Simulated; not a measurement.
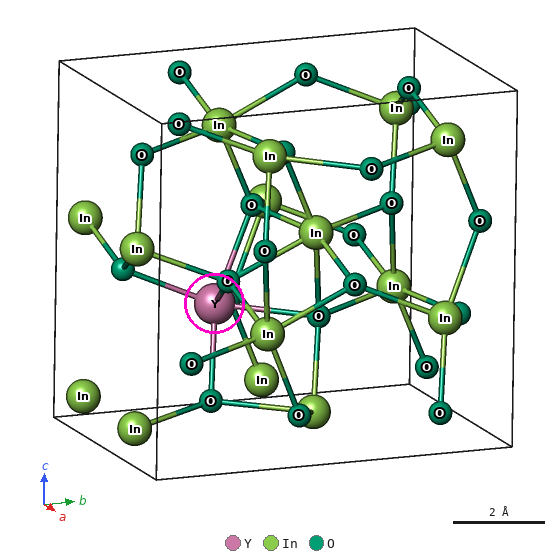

Structure drawing (ball-and-stick), viewed slightly off an axis. The supercell is drawn as a box. The host is In2O3, in a cell of 40 sites, and the cell is neutral. A ring marks the defect's site.

Q: How does this supercell depart from the perfect host?

A: Yttrium on an indium site (a substitutional impurity). It is bonded to six O at about 2.2 to 2.3 Å.

The atoms were relaxed in the host's cell with the program, DFT PBE, scalar-relativistic, plane waves, PAW.

The PBE relaxation behind this (40 atoms in its input) took 34 s (wall time) on 8 threads of Arm Neoverse V1, with a peak memory of 1.5 GiB. The machine was shared, so the time is rough. The program was a development build.
